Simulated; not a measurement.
## Run report: C20O, geometry relaxation (part 3 of 3)

The same run, continued: C20O (slab, 21 atoms in the cell); DFT PBE, scalar-relativistic, plane waves, PAW, PAW set soft_1, no spin polarisation; cutoff 420 eV, 4×3×1 k-mesh, Gaussian smearing of 0.1 eV. The structure derives from a Materials Project entry. The run did not end well. The input holds or restrains some coordinates.

Geometry of the input (Å; fractional positions):
```
8.5437  0.0000  0.0000
-2.1359  8.6111  0.0000
0.0000  0.0000  20.2788
C  0.0782  0.9795  0.1973
C  0.5782  0.9795  0.1973
C  0.4115  0.9795  0.1973
C  0.9115  0.9795  0.1973
C  0.3231  0.9590  0.2574
C  0.8231  0.9590  0.2574
C  0.1564  0.9590  0.2574
C  0.6564  0.9590  0.2574
C  0.0669  0.9384  0.3175
C  0.5669  0.9384  0.3175
C  0.4023  0.9384  0.3175
C  0.9023  0.9384  0.3175
C  0.3111  0.9177  0.3779
C  0.8111  0.9177  0.3779
C  0.1477  0.9177  0.3779
C  0.6477  0.9177  0.3779
C  0.0474  0.8988  0.4329
C  0.5474  0.8988  0.4329
C  0.4020  0.8988  0.4329
C  0.9020  0.8988  0.4329
O  0.1724  1.1488  0.3823
```

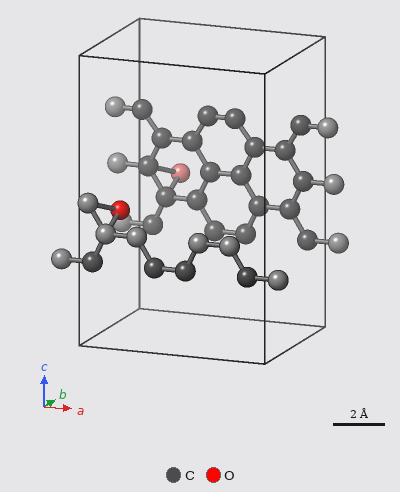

Figure 1. The geometry at step 11 of the log (ball-and-stick view of the cell of the calculation, with the vacuum cut short, seen slightly off an axis; neighbours outside the cell are drawn fainter).

Trajectory as extended XYZ, continued:
```
21
Lattice="8.5437 0.0000 0.0000 -2.1359 8.6111 0.0000 0.0000 0.0000 20.2788" Properties=species:S:1:pos:R:3:forces:R:3 step=6 energy=-5561.49945
C    -1.4239    8.4345    4.0000   -6.1511  -0.3238   1.2727
C     2.8479    8.4345    4.0000   -6.5137  -0.1770   1.1016
C     1.4239    8.4345    4.0000    6.4135  -0.1658   1.2152
C     5.6958    8.4345    4.0000    6.5194  -0.1392   0.7837
C     0.7120    8.2579    5.2205   -0.3618   0.1321  -1.3922
C     4.9838    8.2579    5.2205   -0.4414   0.1608  -0.5234
C    -0.7120    8.2579    5.2205    1.0182   0.2986  -2.4443
C     3.5599    8.2579    5.2205    0.4359   0.1671  -1.1922
C    -1.4327    8.0805    6.4391    0.0420   2.5936   0.1939
C     2.8391    8.0805    6.4391   -0.2561   0.0046  -0.0045
C     1.4327    8.0805    6.4391    0.2593  -0.1114   0.0766
C     5.7046    8.0805    6.4391   -1.5089  -0.2617   0.0856
C     0.6980    7.9021    7.6634    0.3603  -0.2156   0.1282
C     4.9698    7.9021    7.6634   -0.1905   0.0334  -0.6803
C    -0.6980    7.9021    7.6634    0.7127   0.6632   1.1081
C     3.5739    7.9021    7.6634    0.0981   0.0017   0.1041
C    -1.5150    7.7396    8.7788   -0.2299  -0.2498   0.2223
C     2.7568    7.7396    8.7788    0.1442   0.0001  -0.0141
C     1.5150    7.7396    8.7788   -0.2731  -0.0247  -0.0979
C     5.7869    7.7396    8.7788    0.5538  -0.0208   0.2806
O    -0.9811    9.8924    6.8900   -0.6312  -2.3662  -0.2263
21
Lattice="8.5437 0.0000 0.0000 -2.1359 8.6111 0.0000 0.0000 0.0000 20.2788" Properties=species:S:1:pos:R:3:forces:R:3 step=7 energy=-5561.56148
C    -1.4239    8.4345    4.0000   -6.3476  -0.3702   1.0298
C     2.8479    8.4345    4.0000   -6.3508  -0.1688   1.1207
C     1.4239    8.4345    4.0000    6.2234  -0.2149   1.2596
C     5.6958    8.4345    4.0000    6.7576  -0.0547   0.6334
C     0.7120    8.2579    5.2205   -0.0433   0.1051  -1.3759
C     4.9838    8.2579    5.2205   -0.4013   0.0415  -0.2025
C    -0.7120    8.2579    5.2205    1.0198   0.7415  -2.2998
C     3.5599    8.2579    5.2205    0.3924   0.1860  -1.2298
C    -1.4327    8.0805    6.4391    0.0972   2.6995   0.5850
C     2.8391    8.0805    6.4391   -0.2776  -0.0102   0.0137
C     1.4327    8.0805    6.4391    0.2833  -0.1141  -0.0428
C     5.7046    8.0805    6.4391   -1.6149  -0.2428  -0.2119
C     0.6980    7.9021    7.6634    0.0107  -0.1854   0.1702
C     4.9698    7.9021    7.6634   -0.2268   0.0468  -0.4528
C    -0.6980    7.9021    7.6634    0.8181  -0.0279   1.1970
C     3.5739    7.9021    7.6634    0.1493   0.0062   0.0684
C    -1.5150    7.7396    8.7788    0.0881  -0.1635   0.0033
C     2.7568    7.7396    8.7788    0.0493  -0.0115   0.0183
C     1.5150    7.7396    8.7788   -0.1594   0.0027  -0.0486
C     5.7869    7.7396    8.7788    0.2728   0.0032   0.1874
O    -0.9811    9.8924    6.6950   -0.7412  -2.2689  -0.4265
21
Lattice="8.5437 0.0000 0.0000 -2.1359 8.6111 0.0000 0.0000 0.0000 20.2788" Properties=species:S:1:pos:R:3:forces:R:3 step=8 energy=-5561.66498
C    -1.4239    8.4345    4.0000   -6.8251  -0.3634   0.6830
C     2.8479    8.4345    4.0000   -6.2628  -0.1480   1.1528
C     1.4239    8.4345    4.0000    6.1004  -0.2803   1.3431
C     5.6958    8.4345    4.0000    7.1157  -0.0662   0.5393
C     0.7120    8.2579    5.2205    0.3075   0.0356  -1.3870
C     4.9838    8.2579    5.2205   -0.4018  -0.0338  -0.0444
C    -0.7120    8.2579    5.2205    0.9769   1.3831  -1.9038
C     3.5599    8.2579    5.2205    0.3806   0.2051  -1.2322
C    -1.4327    8.0805    6.4391    0.0248   2.5913   0.8720
C     2.8391    8.0805    6.4391   -0.2805  -0.0170   0.0115
C     1.4327    8.0805    6.4391    0.2991  -0.1225  -0.1589
C     5.7046    8.0805    6.4391   -1.5696  -0.2613  -0.4288
C     0.6980    7.9021    7.6634   -0.2341  -0.1459   0.1960
C     4.9698    7.9021    7.6634   -0.2386   0.0626  -0.2700
C    -0.6980    7.9021    7.6634    0.8207  -0.4387   1.2062
C     3.5739    7.9021    7.6634    0.1884   0.0125   0.0408
C    -1.5150    7.7396    8.7788    0.2640  -0.0867  -0.1422
C     2.7568    7.7396    8.7788   -0.0321  -0.0142   0.0385
C     1.5150    7.7396    8.7788   -0.0627   0.0256  -0.0215
C     5.7869    7.7396    8.7788    0.0494  -0.0290   0.1194
O    -0.9811    9.8924    6.5000   -0.6207  -2.3094  -0.6149
21
Lattice="8.5437 0.0000 0.0000 -2.1359 8.6111 0.0000 0.0000 0.0000 20.2788" Properties=species:S:1:pos:R:3:forces:R:3 step=9 energy=-5561.79021
C    -1.4239    8.4345    4.0000   -7.3505  -0.3442   0.3163
C     2.8479    8.4345    4.0000   -6.2587  -0.1333   1.1876
C     1.4239    8.4345    4.0000    6.0669  -0.3242   1.4295
C     5.6958    8.4345    4.0000    7.3974  -0.1783   0.5116
C     0.7120    8.2579    5.2205    0.6243  -0.0704  -1.4222
C     4.9838    8.2579    5.2205   -0.4268  -0.0257  -0.0753
C    -0.7120    8.2579    5.2205    0.9324   2.1020  -1.4896
C     3.5599    8.2579    5.2205    0.3913   0.2179  -1.2132
C    -1.4327    8.0805    6.4391   -0.1353   2.3670   1.0052
C     2.8391    8.0805    6.4391   -0.2684  -0.0128  -0.0001
C     1.4327    8.0805    6.4391    0.2987  -0.1225  -0.2395
C     5.7046    8.0805    6.4391   -1.4396  -0.2998  -0.4692
C     0.6980    7.9021    7.6634   -0.3590  -0.1165   0.2052
C     4.9698    7.9021    7.6634   -0.2126   0.0694  -0.1986
C    -0.6980    7.9021    7.6634    0.7664  -0.5639   1.1368
C     3.5739    7.9021    7.6634    0.1899   0.0163   0.0310
C    -1.5150    7.7396    8.7788    0.2954  -0.0259  -0.1971
C     2.7568    7.7396    8.7788   -0.0755  -0.0093   0.0401
C     1.5150    7.7396    8.7788   -0.0088   0.0347  -0.0135
C     5.7869    7.7396    8.7788   -0.0534  -0.0778   0.0878
O    -0.9811    9.8924    6.3050   -0.3759  -2.5028  -0.6343
21
Lattice="8.5437 0.0000 0.0000 -2.1359 8.6111 0.0000 0.0000 0.0000 20.2788" Properties=species:S:1:pos:R:3:forces:R:3 step=10 energy=-5561.89823
C    -1.4239    8.4345    4.0000   -7.7590  -0.3451  -0.0509
C     2.8479    8.4345    4.0000   -6.2700  -0.1287   1.2095
C     1.4239    8.4345    4.0000    6.0548  -0.3326   1.4988
C     5.6958    8.4345    4.0000    7.4946  -0.3378   0.5518
C     0.7120    8.2579    5.2205    0.8944  -0.1956  -1.4669
C     4.9838    8.2579    5.2205   -0.4589   0.0364  -0.2602
C    -0.7120    8.2579    5.2205    0.8816   2.7705  -1.1516
C     3.5599    8.2579    5.2205    0.4032   0.2184  -1.1841
C    -1.4327    8.0805    6.4391   -0.3310   1.9928   1.0207
C     2.8391    8.0805    6.4391   -0.2415  -0.0024  -0.0133
C     1.4327    8.0805    6.4391    0.2789  -0.1061  -0.2813
C     5.7046    8.0805    6.4391   -1.2473  -0.3295  -0.3625
C     0.6980    7.9021    7.6634   -0.3949  -0.1026   0.2041
C     4.9698    7.9021    7.6634   -0.1608   0.0639  -0.2067
C    -0.6980    7.9021    7.6634    0.6767  -0.5076   0.9886
C     3.5739    7.9021    7.6634    0.1582   0.0164   0.0336
C    -1.5150    7.7396    8.7788    0.2451   0.0112  -0.1855
C     2.7568    7.7396    8.7788   -0.0726  -0.0026   0.0334
C     1.5150    7.7396    8.7788   -0.0004   0.0321  -0.0162
C     5.7869    7.7396    8.7788   -0.0644  -0.1025   0.0795
O    -0.9811    9.8924    6.1100   -0.0866  -2.6483  -0.4415
21
Lattice="8.5437 0.0000 0.0000 -2.1359 8.6111 0.0000 0.0000 0.0000 20.2788" Properties=species:S:1:pos:R:3:forces:R:3 step=11 energy=-5561.95554
C    -1.4239    8.4345    4.0000   -7.9566  -0.3245  -0.3809
C     2.8479    8.4345    4.0000   -6.2881  -0.1380   1.2118
C     1.4239    8.4345    4.0000    6.0502  -0.2981   1.5502
C     5.6958    8.4345    4.0000    7.3520  -0.5262   0.6793
C     0.7120    8.2579    5.2205    1.1057  -0.3253  -1.5047
C     4.9838    8.2579    5.2205   -0.4966   0.1324  -0.5910
C    -0.7120    8.2579    5.2205    0.8169   3.2383  -0.8894
C     3.5599    8.2579    5.2205    0.4154   0.2046  -1.1569
C    -1.4327    8.0805    6.4391   -0.5318   1.4185   0.9964
C     2.8391    8.0805    6.4391   -0.2120   0.0101  -0.0256
C     1.4327    8.0805    6.4391    0.2469  -0.0692  -0.2979
C     5.7046    8.0805    6.4391   -0.9773  -0.3501  -0.1444
C     0.6980    7.9021    7.6634   -0.3761  -0.0981   0.1988
C     4.9698    7.9021    7.6634   -0.0904   0.0487  -0.2682
C    -0.6980    7.9021    7.6634    0.5622  -0.3779   0.7628
C     3.5739    7.9021    7.6634    0.1103   0.0171   0.0404
C    -1.5150    7.7396    8.7788    0.1357   0.0237  -0.1276
C     2.7568    7.7396    8.7788   -0.0415   0.0041   0.0209
C     1.5150    7.7396    8.7788   -0.0252   0.0173  -0.0235
C     5.7869    7.7396    8.7788   -0.0106  -0.0843   0.1002
O    -0.9811    9.8924    5.9150    0.2098  -2.5232  -0.1518
21
Lattice="8.5437 0.0000 0.0000 -2.1359 8.6111 0.0000 0.0000 0.0000 20.2788" Properties=species:S:1:pos:R:3:forces:R:3 step=12 energy=-5561.96474
C    -1.4239    8.4345    4.0000   -7.9453  -0.2735  -0.4897
C     2.8479    8.4345    4.0000   -6.3080  -0.1470   1.2072
C     1.4239    8.4345    4.0000    6.0609  -0.2687   1.5688
C     5.6958    8.4345    4.0000    7.1955  -0.6099   0.7712
C     0.7120    8.2579    5.2205    1.1746  -0.3834  -1.5140
C     4.9838    8.2579    5.2205   -0.5151   0.1806  -0.7788
C    -0.7120    8.2579    5.2205    0.7906   3.3439  -0.7747
C     3.5599    8.2579    5.2205    0.4226   0.1930  -1.1504
C    -1.4327    8.0805    6.4391   -0.6079   1.0904   1.0062
C     2.8391    8.0805    6.4391   -0.2007   0.0160  -0.0301
C     1.4327    8.0805    6.4391    0.2318  -0.0451  -0.3052
C     5.7046    8.0805    6.4391   -0.8329  -0.3572  -0.0238
C     0.6980    7.9021    7.6634   -0.3684  -0.0956   0.1966
C     4.9698    7.9021    7.6634   -0.0619   0.0387  -0.3034
C    -0.6980    7.9021    7.6634    0.5084  -0.3213   0.6348
C     3.5739    7.9021    7.6634    0.0945   0.0202   0.0390
C    -1.5150    7.7396    8.7788    0.0590   0.0212  -0.0865
C     2.7568    7.7396    8.7788   -0.0313   0.0059   0.0151
C     1.5150    7.7396    8.7788   -0.0327   0.0060  -0.0284
C     5.7869    7.7396    8.7788    0.0417  -0.0596   0.1221
O    -0.9811    9.8924    5.8304    0.3243  -2.3545  -0.0766
21
Lattice="8.5437 0.0000 0.0000 -2.1359 8.6111 0.0000 0.0000 0.0000 20.2788" Properties=species:S:1:pos:R:3:forces:R:3 step=13 energy=-5561.99048
C    -1.4239    8.4345    4.0000   -7.5592   0.0550  -0.5730
C     2.8479    8.4345    4.0000   -6.3795  -0.1527   1.1889
C     1.4239    8.4345    4.0000    6.1190  -0.2061   1.6080
C     5.6958    8.4345    4.0000    6.5286  -0.7200   1.0722
C     0.7120    8.2579    5.2205    1.2795  -0.5229  -1.5205
C     4.9838    8.2579    5.2205   -0.5404   0.2660  -1.2781
C    -0.7120    8.2579    5.2205    0.7438   3.3441  -0.3934
C     3.5599    8.2579    5.2205    0.4320   0.1410  -1.1574
C    -1.4327    8.0805    6.4391   -0.7298   0.1141   1.1563
C     2.8391    8.0805    6.4391   -0.1713   0.0371  -0.0395
C     1.4327    8.0805    6.4391    0.1860   0.0251  -0.3283
C     5.7046    8.0805    6.4391   -0.4175  -0.3638   0.2720
C     0.6980    7.9021    7.6634   -0.3388  -0.0806   0.1850
C     4.9698    7.9021    7.6634    0.0048   0.0144  -0.3516
C    -0.6980    7.9021    7.6634    0.3328  -0.2082   0.2442
C     3.5739    7.9021    7.6634    0.0726   0.0385   0.0201
C    -1.5150    7.7396    8.7788   -0.1814   0.0061   0.0394
C     2.7568    7.7396    8.7788   -0.0179  -0.0031  -0.0008
C     1.5150    7.7396    8.7788   -0.0349  -0.0235  -0.0478
C     5.7869    7.7396    8.7788    0.1966   0.0274   0.1953
O    -0.9811    9.8924    5.6304    0.4753  -1.7878  -0.2911
21
Lattice="8.5437 0.0000 0.0000 -2.1359 8.6111 0.0000 0.0000 0.0000 20.2788" Properties=species:S:1:pos:R:3:forces:R:3 step=14 energy=-5562.12244
C    -1.4239    8.4345    4.0000   -6.6825   0.6921  -0.3387
C     2.8479    8.4345    4.0000   -6.4736  -0.1023   1.1883
C     1.4239    8.4345    4.0000    6.2262  -0.2417   1.6397
C     5.6958    8.4345    4.0000    5.5183  -0.5741   1.4425
C     0.7120    8.2579    5.2205    1.3021  -0.6215  -1.5232
C     4.9838    8.2579    5.2205   -0.4588   0.2199  -1.7983
C    -0.7120    8.2579    5.2205    0.6902   3.1394   0.1098
C     3.5599    8.2579    5.2205    0.3812   0.0746  -1.1960
C    -1.4327    8.0805    6.4391   -0.7802  -0.8733   1.4397
C     2.8391    8.0805    6.4391   -0.1270   0.0742  -0.0598
C     1.4327    8.0805    6.4391    0.1153   0.0771  -0.3354
C     5.7046    8.0805    6.4391    0.0736  -0.3211   0.5153
C     0.6980    7.9021    7.6634   -0.2112  -0.0549   0.1752
C     4.9698    7.9021    7.6634    0.0900   0.0254  -0.3150
C    -0.6980    7.9021    7.6634    0.0524  -0.1287  -0.1495
C     3.5739    7.9021    7.6634    0.0347   0.0557   0.0151
C    -1.5150    7.7396    8.7788   -0.3360  -0.0064   0.1475
C     2.7568    7.7396    8.7788    0.0262  -0.0334  -0.0314
C     1.5150    7.7396    8.7788   -0.0704  -0.0287  -0.0788
C     5.7869    7.7396    8.7788    0.2671   0.0952   0.2396
O    -0.9811    9.8924    5.4304    0.3621  -1.4671  -1.0868
21
Lattice="8.5437 0.0000 0.0000 -2.1359 8.6111 0.0000 0.0000 0.0000 20.2788" Properties=species:S:1:pos:R:3:forces:R:3 step=15 energy=-5562.41572
C    -1.4239    8.4345    4.0000   -5.7866   1.4681   0.0127
C     2.8479    8.4345    4.0000   -6.5901  -0.0463   1.2622
C     1.4239    8.4345    4.0000    6.3870  -0.3655   1.6475
C     5.6958    8.4345    4.0000    4.5611  -0.3518   1.7539
C     0.7120    8.2579    5.2205    1.2848  -0.7024  -1.4825
C     4.9838    8.2579    5.2205   -0.2469   0.0747  -2.2304
C    -0.7120    8.2579    5.2205    0.7274   2.9516   0.4365
C     3.5599    8.2579    5.2205    0.2425   0.0628  -1.2690
C    -1.4327    8.0805    6.4391   -0.7606  -1.3099   1.6213
C     2.8391    8.0805    6.4391   -0.0805   0.1181  -0.1157
C     1.4327    8.0805    6.4391    0.0332   0.0757  -0.3772
C     5.7046    8.0805    6.4391    0.4509  -0.1854   0.5952
C     0.6980    7.9021    7.6634   -0.0810  -0.0273   0.1962
C     4.9698    7.9021    7.6634    0.1269   0.0693  -0.2122
C    -0.6980    7.9021    7.6634   -0.1468  -0.0902  -0.3374
C     3.5739    7.9021    7.6634    0.0023   0.0538   0.0360
C    -1.5150    7.7396    8.7788   -0.3323  -0.0109   0.1735
C     2.7568    7.7396    8.7788    0.0861  -0.0638  -0.0546
C     1.5150    7.7396    8.7788   -0.1169  -0.0068  -0.1046
C     5.7869    7.7396    8.7788    0.2456   0.0882   0.2128
O    -0.9811    9.8924    5.2304   -0.0047  -1.8008  -1.7654
21
Lattice="8.5437 0.0000 0.0000 -2.1359 8.6111 0.0000 0.0000 0.0000 20.2788" Properties=species:S:1:pos:R:3:forces:R:3 step=16 energy=-5562.79582
C    -1.4239    8.4345    4.0000   -5.1729   2.2564   0.3045
C     2.8479    8.4345    4.0000   -6.7087  -0.0227   1.3564
C     1.4239    8.4345    4.0000    6.5642  -0.4764   1.6049
C     5.6958    8.4345    4.0000    3.8918  -0.2243   1.8476
C     0.7120    8.2579    5.2205    1.2231  -0.7418  -1.3735
C     4.9838    8.2579    5.2205   -0.0223  -0.1036  -2.3993
C    -0.7120    8.2579    5.2205    0.8605   2.7210   0.5269
C     3.5599    8.2579    5.2205    0.1174   0.0969  -1.3241
C    -1.4327    8.0805    6.4391   -0.6500  -1.1832   1.5610
C     2.8391    8.0805    6.4391   -0.0419   0.1416  -0.1747
C     1.4327    8.0805    6.4391   -0.0395   0.0456  -0.4509
C     5.7046    8.0805    6.4391    0.5908  -0.0350   0.5045
C     0.6980    7.9021    7.6634   -0.0576  -0.0125   0.2215
C     4.9698    7.9021    7.6634    0.0962   0.1056  -0.0970
C    -0.6980    7.9021    7.6634   -0.1668  -0.0867  -0.3464
C     3.5739    7.9021    7.6634    0.0104   0.0425   0.0382
C    -1.5150    7.7396    8.7788   -0.2786  -0.0131   0.1543
C     2.7568    7.7396    8.7788    0.1032  -0.0779  -0.0494
C     1.5150    7.7396    8.7788   -0.1250   0.0189  -0.0999
C     5.7869    7.7396    8.7788    0.2140   0.0450   0.1555
O    -0.9811    9.8924    5.0304   -0.4082  -2.4961  -1.9605
```

Outcome:

| quantity | value |
| --- | --- |
| outcome | not converged |
| wall time | 5.1 min (CPU time 20 min) |
| peak memory | 2.3 GiB |

Diagnosis:

The run did not converge: “geometry relaxation did not converge after 16 steps: max|allowed force component| = 1.96e0 eV/Å (threshold 2.5e-2). Raise `relax.max_steps` over both its present limit and 16, loosen `relax.f_tol`, or start from a geometry closer to equilibrium …” Its last values aren't those of a finished run.

Hardware used: 4 threads of Arm Neoverse V1. The host was shared with other jobs. The program was a development build.
